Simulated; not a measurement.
Geometry relaxation of MgO (part 3 of 3)

MgO (slab, 36 atoms in the cell); DFT PBE, scalar-relativistic, plane waves, PAW, no spin polarisation; cutoff 420 eV, 2×6×1 k-mesh, Gaussian smearing of 0.05 eV. The structure derives from an entry of the Crystallography Open Database. The input holds or restrains some coordinates. It belongs to a series of runs on one base structure; here: flat (0 0 1) slab.

Output, continued:
```
--- Relaxed structure (4 steps of the walk, 4 accepted, 0 SCFs on fresh bases) ---
  F+E_penalty+E_count = -44888.44419757 eV   max|allowed force component| = 7.610e-4 eV/Å
  atoms:
    - { symbol: Mg, position: [0.0, 0.0, 0.081607974] }
    - { symbol: O, position: [0.16666666666666666, 0.0, 0.081607974] }
    - { symbol: Mg, position: [1.3952403933552857e-36, 0.5, 0.19756161489178417] }
    - { symbol: O, position: [0.16666666666666666, 0.5, 0.19712947842701006] }
    - { symbol: Mg, position: [0.16666666666666666, -8.843072915562796e-38, 0.19756161489178417] }
    - { symbol: O, position: [-1.4934967590845312e-36, 2.358152777483412e-37, 0.19712947842701006] }
    - { symbol: Mg, position: [0.16666666666666666, 0.5, 0.081607974] }
    - { symbol: O, position: [0.0, 0.5, 0.081607974] }
    - { symbol: Mg, position: [0.3333333333333333, 0.0, 0.081607974] }
    - { symbol: O, position: [0.5, 0.0, 0.081607974] }
    - { symbol: Mg, position: [0.3333333333333333, 0.5, 0.19756161489178417] }
    - { symbol: O, position: [0.5, 0.5, 0.19712947842701006] }
    - { symbol: Mg, position: [0.5, 7.0744583324502365e-37, 0.19756161489178417] }
    - { symbol: O, position: [0.3333333333333333, -4.568921006374111e-37, 0.19712947842701006] }
    - { symbol: Mg, position: [0.5, 0.5, 0.081607974] }
    - { symbol: O, position: [0.3333333333333333, 0.5, 0.081607974] }
    - { symbol: Mg, position: [0.6666666666666666, 0.0, 0.081607974] }
    - { symbol: O, position: [0.8333333333333333, 0.0, 0.081607974] }
    - { symbol: Mg, position: [0.6666666666666666, 0.5, 0.19756161489178417] }
    - { symbol: O, position: [0.8333333333333333, 0.5, 0.19712947842701006] }
    - { symbol: Mg, position: [0.8333333333333333, 5.011074652152251e-37, 0.19756161489178417] }
    - { symbol: O, position: [0.6666666666666666, 3.6846137148178317e-37, 0.19712947842701006] }
    - { symbol: Mg, position: [0.8333333333333333, 0.5, 0.081607974] }
    - { symbol: O, position: [0.6666666666666666, 0.5, 0.081607974] }
    - { symbol: Mg, position: [5.252322937260791e-89, 5.89538194370853e-38, 0.3117333570583601] }
    - { symbol: O, position: [0.16666666666666666, 9.579995658526362e-38, 0.31441194249894916] }
    - { symbol: Mg, position: [0.16666666666666666, 0.5, 0.3117333570583601] }
    - { symbol: O, position: [4.873515740170575e-36, 0.5, 0.31441194249894916] }
    - { symbol: Mg, position: [0.3333333333333333, -1.7317684459643804e-37, 0.3117333570583601] }
    - { symbol: O, position: [0.5, 8.106150172599229e-38, 0.31441194249894916] }
    - { symbol: Mg, position: [0.5, 0.5, 0.3117333570583601] }
    - { symbol: O, position: [0.3333333333333333, 0.5, 0.31441194249894916] }
    - { symbol: Mg, position: [0.6666666666666666, 1.3264609373344192e-37, 0.3117333570583601] }
    - { symbol: O, position: [0.8333333333333333, -1.7686145831125591e-37, 0.31441194249894916] }
    - { symbol: Mg, position: [0.8333333333333333, 0.5, 0.3117333570583601] }
    - { symbol: O, position: [0.6666666666666666, 0.5, 0.31441194249894916] }
--- Löwdin populations: 36 sites ---
  site symbol       q [e]
     0     Mg      8.4505
     1      O      7.3798
     2     Mg      8.4857
     3      O      7.3919
     4     Mg      8.4857
     5      O      7.3919
     6     Mg      8.4505
     7      O      7.3798
     8     Mg      8.4505
     9      O      7.3798
    10     Mg      8.4857
    11      O      7.3919
    12     Mg      8.4857
    13      O      7.3919
    14     Mg      8.4505
    15      O      7.3798
    16     Mg      8.4505
    17      O      7.3798
    18     Mg      8.4857
    19      O      7.3919
    20     Mg      8.4857
    21      O      7.3919
    22     Mg      8.4505
    23      O      7.3798
    24     Mg      8.4472
    25      O      7.3795
    26     Mg      8.4472
    27      O      7.3795
    28     Mg      8.4472
    29      O      7.3795
    30     Mg      8.4472
    31      O      7.3795
    32     Mg      8.4472
    33      O      7.3795
    34     Mg      8.4472
    35      O      7.3795
  spilling = 0.009698 (of n_electrons = 288.000000)
```

File populations.tsv:
```
# site	symbol	l	j	q
# orbitals = lowdin
# n_electrons = 288.000000
# spilling = 0.009698
0	Mg	0_2S	-	1.997133
0	Mg	0_3S	-	0.453567
0	Mg	1_2P	-	5.999819
1	O	0_2S	-	1.868386
1	O	1_2P	-	5.511374
2	Mg	0_2S	-	1.996063
2	Mg	0_3S	-	0.489796
2	Mg	1_2P	-	5.999794
3	O	0_2S	-	1.856715
3	O	1_2P	-	5.535192
4	Mg	0_2S	-	1.996063
4	Mg	0_3S	-	0.489796
4	Mg	1_2P	-	5.999794
5	O	0_2S	-	1.856715
5	O	1_2P	-	5.535192
6	Mg	0_2S	-	1.997133
6	Mg	0_3S	-	0.453567
6	Mg	1_2P	-	5.999819
7	O	0_2S	-	1.868386
7	O	1_2P	-	5.511374
8	Mg	0_2S	-	1.997133
8	Mg	0_3S	-	0.453567
8	Mg	1_2P	-	5.999819
9	O	0_2S	-	1.868386
9	O	1_2P	-	5.511374
10	Mg	0_2S	-	1.996063
10	Mg	0_3S	-	0.489796
10	Mg	1_2P	-	5.999794
11	O	0_2S	-	1.856715
11	O	1_2P	-	5.535192
12	Mg	0_2S	-	1.996063
12	Mg	0_3S	-	0.489796
12	Mg	1_2P	-	5.999794
13	O	0_2S	-	1.856715
13	O	1_2P	-	5.535192
14	Mg	0_2S	-	1.997133
14	Mg	0_3S	-	0.453567
14	Mg	1_2P	-	5.999819
15	O	0_2S	-	1.868386
15	O	1_2P	-	5.511374
16	Mg	0_2S	-	1.997133
16	Mg	0_3S	-	0.453567
16	Mg	1_2P	-	5.999819
17	O	0_2S	-	1.868386
17	O	1_2P	-	5.511374
18	Mg	0_2S	-	1.996063
18	Mg	0_3S	-	0.489796
18	Mg	1_2P	-	5.999794
19	O	0_2S	-	1.856715
19	O	1_2P	-	5.535192
20	Mg	0_2S	-	1.996063
20	Mg	0_3S	-	0.489796
20	Mg	1_2P	-	5.999794
21	O	0_2S	-	1.856715
21	O	1_2P	-	5.535192
22	Mg	0_2S	-	1.997133
22	Mg	0_3S	-	0.453567
22	Mg	1_2P	-	5.999819
23	O	0_2S	-	1.868386
23	O	1_2P	-	5.511374
24	Mg	0_2S	-	1.997078
24	Mg	0_3S	-	0.450285
24	Mg	1_2P	-	5.999827
25	O	0_2S	-	1.868222
25	O	1_2P	-	5.511241
26	Mg	0_2S	-	1.997078
26	Mg	0_3S	-	0.450285
26	Mg	1_2P	-	5.999827
27	O	0_2S	-	1.868222
27	O	1_2P	-	5.511241
28	Mg	0_2S	-	1.997078
28	Mg	0_3S	-	0.450285
28	Mg	1_2P	-	5.999827
29	O	0_2S	-	1.868222
29	O	1_2P	-	5.511241
30	Mg	0_2S	-	1.997078
30	Mg	0_3S	-	0.450285
30	Mg	1_2P	-	5.999827
31	O	0_2S	-	1.868222
31	O	1_2P	-	5.511241
32	Mg	0_2S	-	1.997078
32	Mg	0_3S	-	0.450285
32	Mg	1_2P	-	5.999827
33	O	0_2S	-	1.868222
33	O	1_2P	-	5.511241
34	Mg	0_2S	-	1.997078
34	Mg	0_3S	-	0.450285
34	Mg	1_2P	-	5.999827
35	O	0_2S	-	1.868222
35	O	1_2P	-	5.511241
```

Trajectory as extended XYZ (Å, eV, eV/Å), 3 of the 4 frames kept, from step=1 to step=4:
```
36
Lattice="12.7611 0.0000 0.0000 0.0000 4.2537 0.0000 0.0000 0.0000 18.3806" Properties=species:S:1:pos:R:3:forces:R:3 step=1 energy=-44888.37925
Mg    0.0000    0.0000    1.5000    0.0000   0.0000   0.4383
O     2.1269    0.0000    1.5000    0.0000   0.0000  -0.4406
Mg    0.0000    2.1269    3.6269    0.0000   0.0000   0.0000
O     2.1269    2.1269    3.6269    0.0000   0.0000   0.0000
Mg    2.1269    0.0000    3.6269    0.0000   0.0000   0.0000
O     0.0000    0.0000    3.6269    0.0000   0.0000   0.0000
Mg    2.1269    2.1269    1.5000    0.0000   0.0000   0.4383
O     0.0000    2.1269    1.5000    0.0000   0.0000  -0.4406
Mg    4.2537    0.0000    1.5000    0.0000   0.0000   0.4383
O     6.3806    0.0000    1.5000    0.0000   0.0000  -0.4406
Mg    4.2537    2.1269    3.6269    0.0000   0.0000   0.0000
O     6.3806    2.1269    3.6269    0.0000   0.0000   0.0000
Mg    6.3806    0.0000    3.6269    0.0000   0.0000   0.0000
O     4.2537    0.0000    3.6269    0.0000   0.0000   0.0000
Mg    6.3806    2.1269    1.5000    0.0000   0.0000   0.4383
O     4.2537    2.1269    1.5000    0.0000   0.0000  -0.4406
Mg    8.5074    0.0000    1.5000    0.0000   0.0000   0.4383
O    10.6343    0.0000    1.5000    0.0000   0.0000  -0.4406
Mg    8.5074    2.1269    3.6269    0.0000   0.0000   0.0000
O    10.6343    2.1269    3.6269    0.0000   0.0000   0.0000
Mg   10.6343    0.0000    3.6269    0.0000   0.0000   0.0000
O     8.5074    0.0000    3.6269    0.0000   0.0000   0.0000
Mg   10.6343    2.1269    1.5000    0.0000   0.0000   0.4383
O     8.5074    2.1269    1.5000    0.0000   0.0000  -0.4406
Mg    0.0000    0.0000    5.7537    0.0000   0.0000  -0.4384
O     2.1269    0.0000    5.7537    0.0000   0.0000   0.4406
Mg    2.1269    2.1269    5.7537    0.0000   0.0000  -0.4384
O     0.0000    2.1269    5.7537    0.0000   0.0000   0.4406
Mg    4.2537    0.0000    5.7537    0.0000   0.0000  -0.4384
O     6.3806    0.0000    5.7537    0.0000   0.0000   0.4406
Mg    6.3806    2.1269    5.7537    0.0000   0.0000  -0.4384
O     4.2537    2.1269    5.7537    0.0000   0.0000   0.4406
Mg    8.5074    0.0000    5.7537    0.0000   0.0000  -0.4384
O    10.6343    0.0000    5.7537    0.0000   0.0000   0.4406
Mg   10.6343    2.1269    5.7537    0.0000   0.0000  -0.4384
O     8.5074    2.1269    5.7537    0.0000   0.0000   0.4406
36
Lattice="12.7611 0.0000 0.0000 0.0000 4.2537 0.0000 0.0000 0.0000 18.3806" Properties=species:S:1:pos:R:3:forces:R:3 step=3 energy=-44888.44406
Mg    0.0000    0.0000    1.5000    0.0000   0.0000   0.4183
O     2.1269    0.0000    1.5000    0.0000   0.0000  -0.4207
Mg    0.0000    2.1269    3.6319    0.0000   0.0000  -0.0196
O     2.1269    2.1269    3.6222    0.0000   0.0000   0.0257
Mg    2.1269    0.0000    3.6319    0.0000   0.0000  -0.0196
O     0.0000    0.0000    3.6222    0.0000   0.0000   0.0257
Mg    2.1269    2.1269    1.5000    0.0000   0.0000   0.4183
O     0.0000    2.1269    1.5000    0.0000   0.0000  -0.4207
Mg    4.2537    0.0000    1.5000    0.0000   0.0000   0.4183
O     6.3806    0.0000    1.5000    0.0000   0.0000  -0.4207
Mg    4.2537    2.1269    3.6319    0.0000   0.0000  -0.0196
O     6.3806    2.1269    3.6222    0.0000   0.0000   0.0257
Mg    6.3806    0.0000    3.6319    0.0000   0.0000  -0.0196
O     4.2537    0.0000    3.6222    0.0000   0.0000   0.0257
Mg    6.3806    2.1269    1.5000    0.0000   0.0000   0.4183
O     4.2537    2.1269    1.5000    0.0000   0.0000  -0.4207
Mg    8.5074    0.0000    1.5000    0.0000   0.0000   0.4183
O    10.6343    0.0000    1.5000    0.0000   0.0000  -0.4207
Mg    8.5074    2.1269    3.6319    0.0000   0.0000  -0.0196
O    10.6343    2.1269    3.6222    0.0000   0.0000   0.0257
Mg   10.6343    0.0000    3.6319    0.0000   0.0000  -0.0196
O     8.5074    0.0000    3.6222    0.0000   0.0000   0.0257
Mg   10.6343    2.1269    1.5000    0.0000   0.0000   0.4183
O     8.5074    2.1269    1.5000    0.0000   0.0000  -0.4207
Mg    0.0000    0.0000    5.7301    0.0000   0.0000  -0.0094
O     2.1269    0.0000    5.7789    0.0000   0.0000   0.0056
Mg    2.1269    2.1269    5.7301    0.0000   0.0000  -0.0094
O     0.0000    2.1269    5.7789    0.0000   0.0000   0.0056
Mg    4.2537    0.0000    5.7301    0.0000   0.0000  -0.0094
O     6.3806    0.0000    5.7789    0.0000   0.0000   0.0056
Mg    6.3806    2.1269    5.7301    0.0000   0.0000  -0.0094
O     4.2537    2.1269    5.7789    0.0000   0.0000   0.0056
Mg    8.5074    0.0000    5.7301    0.0000   0.0000  -0.0094
O    10.6343    0.0000    5.7789    0.0000   0.0000   0.0056
Mg   10.6343    2.1269    5.7301    0.0000   0.0000  -0.0094
O     8.5074    2.1269    5.7789    0.0000   0.0000   0.0056
36
Lattice="12.7611 0.0000 0.0000 0.0000 4.2537 0.0000 0.0000 0.0000 18.3806" Properties=species:S:1:pos:R:3:forces:R:3 step=4 energy=-44888.44420
Mg    0.0000    0.0000    1.5000    0.0000   0.0000   0.4227
O     2.1269    0.0000    1.5000    0.0000   0.0000  -0.4229
Mg    0.0000    2.1269    3.6313    0.0000   0.0000   0.0001
O     2.1269    2.1269    3.6233    0.0000   0.0000   0.0008
Mg    2.1269    0.0000    3.6313    0.0000   0.0000   0.0001
O     0.0000    0.0000    3.6233    0.0000   0.0000   0.0008
Mg    2.1269    2.1269    1.5000    0.0000   0.0000   0.4227
O     0.0000    2.1269    1.5000    0.0000   0.0000  -0.4229
Mg    4.2537    0.0000    1.5000    0.0000   0.0000   0.4227
O     6.3806    0.0000    1.5000    0.0000   0.0000  -0.4229
Mg    4.2537    2.1269    3.6313    0.0000   0.0000   0.0001
O     6.3806    2.1269    3.6233    0.0000   0.0000   0.0008
Mg    6.3806    0.0000    3.6313    0.0000   0.0000   0.0001
O     4.2537    0.0000    3.6233    0.0000   0.0000   0.0008
Mg    6.3806    2.1269    1.5000    0.0000   0.0000   0.4227
O     4.2537    2.1269    1.5000    0.0000   0.0000  -0.4229
Mg    8.5074    0.0000    1.5000    0.0000   0.0000   0.4227
O    10.6343    0.0000    1.5000    0.0000   0.0000  -0.4229
Mg    8.5074    2.1269    3.6313    0.0000   0.0000   0.0001
O    10.6343    2.1269    3.6233    0.0000   0.0000   0.0008
Mg   10.6343    0.0000    3.6313    0.0000   0.0000   0.0001
O     8.5074    0.0000    3.6233    0.0000   0.0000   0.0008
Mg   10.6343    2.1269    1.5000    0.0000   0.0000   0.4227
O     8.5074    2.1269    1.5000    0.0000   0.0000  -0.4229
Mg    0.0000    0.0000    5.7298    0.0000   0.0000  -0.0001
O     2.1269    0.0000    5.7791    0.0000   0.0000  -0.0006
Mg    2.1269    2.1269    5.7298    0.0000   0.0000  -0.0001
O     0.0000    2.1269    5.7791    0.0000   0.0000  -0.0006
Mg    4.2537    0.0000    5.7298    0.0000   0.0000  -0.0001
O     6.3806    0.0000    5.7791    0.0000   0.0000  -0.0006
Mg    6.3806    2.1269    5.7298    0.0000   0.0000  -0.0001
O     4.2537    2.1269    5.7791    0.0000   0.0000  -0.0006
Mg    8.5074    0.0000    5.7298    0.0000   0.0000  -0.0001
O    10.6343    0.0000    5.7791    0.0000   0.0000  -0.0006
Mg   10.6343    2.1269    5.7298    0.0000   0.0000  -0.0001
O     8.5074    2.1269    5.7791    0.0000   0.0000  -0.0006
```

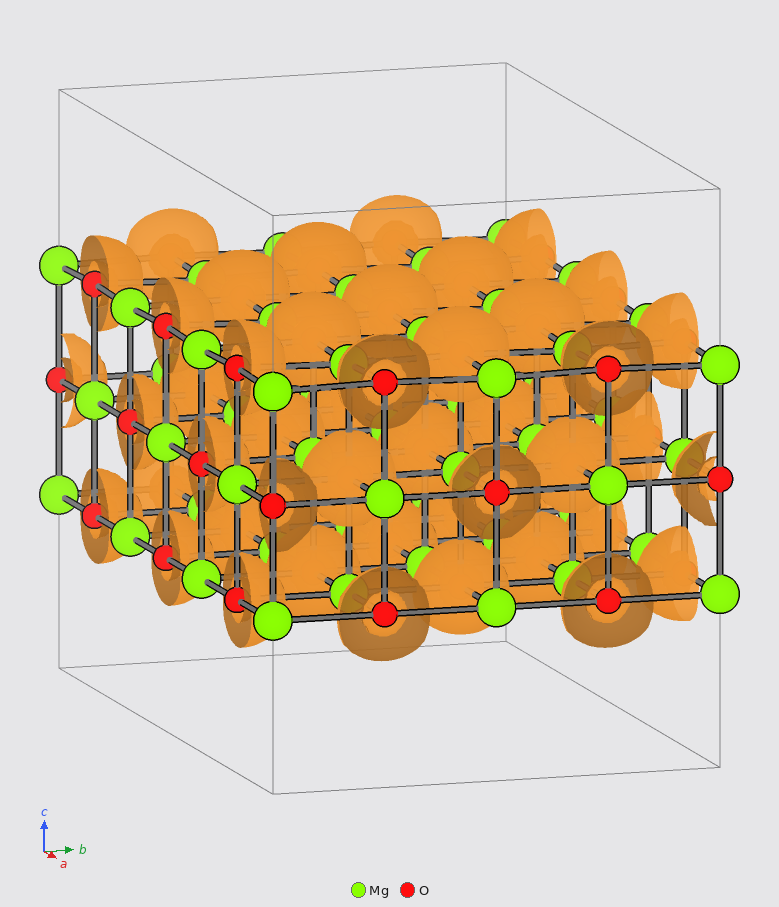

*Isosurface of the electron localisation function at 0.75 (orange), seen slightly off an axis. Core shells and regions of very low density are left out. Sticks mark near contacts.*

Profiles from the grid: Mg–O (2.11 Å): the ELF is about 0.30 at the midpoint (ionic bonding with no shared pair). Mg–O (2.15 Å): the ELF is about 0.30 at the midpoint, which marks ionic bonding with no shared pair. The fields are those of the smooth PAW valence density.

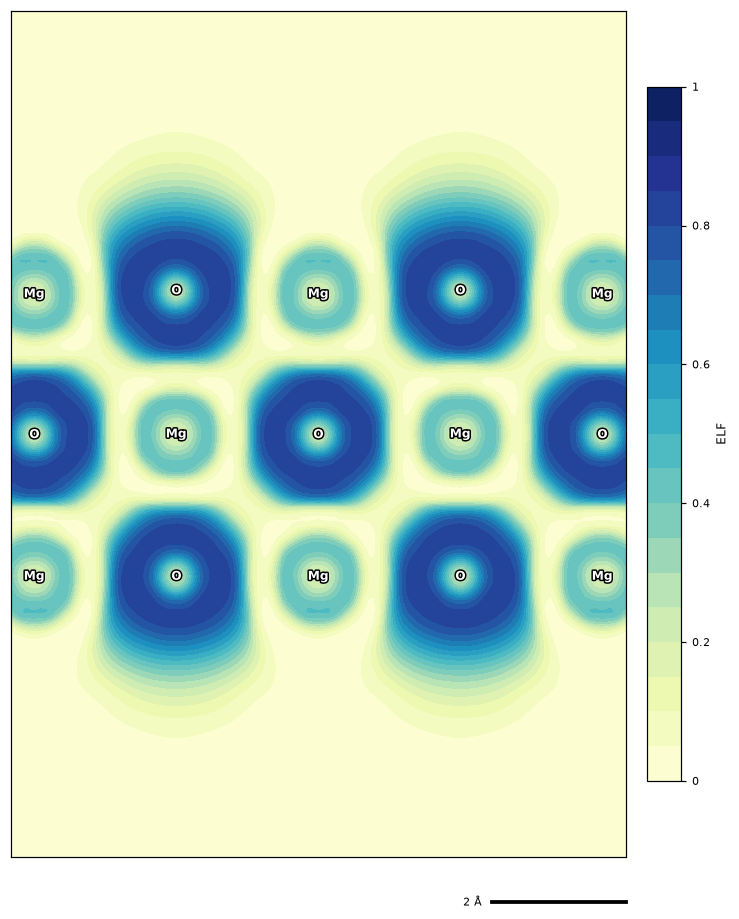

*Electron localisation function on the (100) plane of the calculation cell, a cut from vacuum to vacuum.*

Atoms in the plane: Mg and O. Mg–O (2.12 Å): the ELF is about 0.30 at the midpoint, as expected for two separate closed shells. Mg–O (2.12 Å): the ELF is about 0.30 at the midpoint (ionic bonding with no shared pair).

Results in brief:

| quantity | value |
| --- | --- |
| outcome | converged under the restraints of the input |
| electrons treated | 288 |
| free energy | −44888.4442 eV |
| Fermi energy | 1.027 eV |
| gap on the k-point mesh | 3.24 eV |
| final volume | 997.73 Å³ |
| largest force (length of the vector) at the end, held atoms and coordinates included | 0.423 eV/Å |
| hardware | 4 threads of Intel Xeon (Granite Rapids), 16 GiB of memory available, shared host |
| wall time | 100 s (CPU time 6.2 min) |
| peak memory | 3.6 GiB |

Remarks:

Warnings of the run: the exchange-correlation potential is rough where the density is thin.
